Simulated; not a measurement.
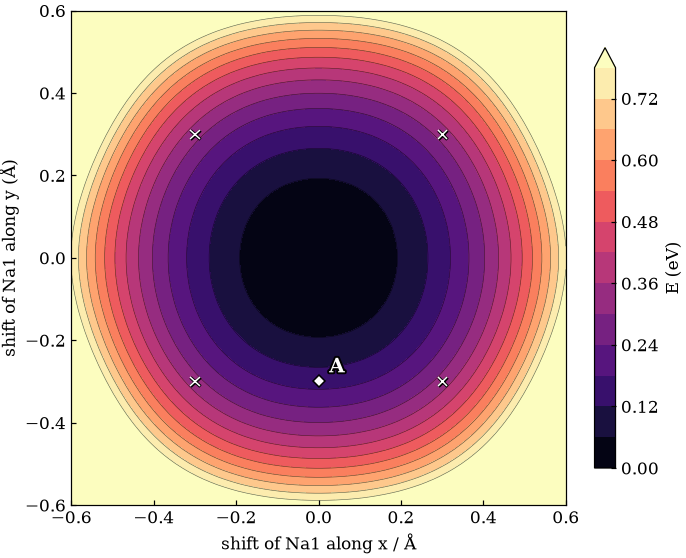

NaHF₂ (R-3m, No. 166; 4 atoms in the cell). 
- Atom Na1 is moved over a plane while all other atoms and the cell stay fixed (its periodic images move with it) (x along [1 0 0], y along [1 2 0], z along [0 0 1] of the conventional cell).
- Coordinates scanned: (1) shift of Na1 along x; (2) shift of Na1 along y.
- Grid: 5 × 5 points; 8 points were computed and 13 follow by symmetry. At 4 points there is no value.
- All energies are given in eV per cell relative to the lowest grid point.
- The reference cell is the one listed in the database, not relaxed at this level.
- Theory: DFT LDA, scalar-relativistic, plane waves, PAW. Settings: cutoff 420 eV, k-mesh 9×9×9, gaussian smearing 0.05 eV, no spin polarisation.

The picture shows filled contours, crosses at grid points without a value, one colour for all values above the top of the scale, the point A. Between grid points the surface is interpolated.

Q: Is A at rest? If not, where is it pushed?

A: A, at shift of Na1 along x = 0.0 Å, shift of Na1 along y = −0.3 Å, is not a stationary point. The computed force is 1.1 eV/Å in the plane, pointing up in the picture (components 0.0 and 1.1 eV/Å).
